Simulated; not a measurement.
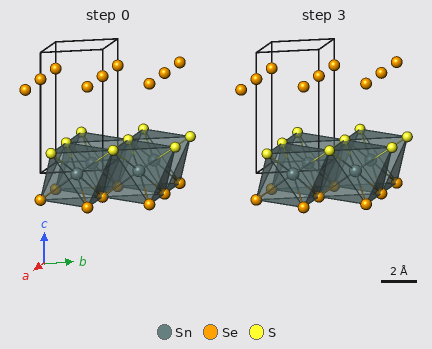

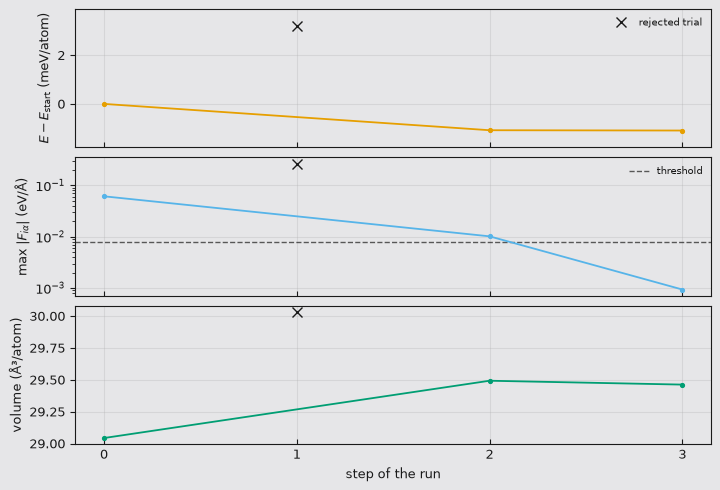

First and last geometry of a relaxation of a crystal of SnSeS (set up in P3m1), with the history of the run. A polyhedral model of the cell of the calculation, repeated 2 × 2 × 1 with one cell outlined, seen slightly off an axis.

Case: uniaxial strain along c of +3.0 %; a, b and atoms relaxed.

Method: DFT PBE, scalar-relativistic, plane waves, PAW. Settings: plane-wave cutoff 420 eV; k-point mesh 9 × 9 × 4; occupations gaussian; smearing width 0.02 eV; no spin polarisation; cell relaxed at fixed c, angles; force threshold 0.008 eV/Å; at most 40 steps.

What do the curves and the structures tell?

Answer. The run was cut off at its time limit before it had confirmed the relaxation, so the last structure need not be the relaxed one. The largest moves relative to the cell, 0.015 Å, are those of Se and S atoms. Largest moves by element: Se 0.015 Å, S 0.015 Å. Sn stays in place. The drawn cell changes as follows: a = b 3.760 → 3.787 Å (+0.7 %), c unchanged at 7.117 Å; the volume changes by +1.4 %. Among the contacts that change: S–Sn 2.625 → 2.630 Å. The space group stays P3m1 (No. 156). After 2 accepted moves (3 points after the start) the energy has fallen by 1.1 meV per atom. The largest force component goes from 0.062 to 0.00094 eV/Å. Pressure: 0.35 GPa at the start and −0.01 GPa at the end. The line search rejected the trial step at point 1 of the run, counted from 0.

The PBE cell relaxation behind this (3 atoms in its input) was stopped at its time limit after 2.6 min of wall time on one thread (processor not recorded). The program was a development build.
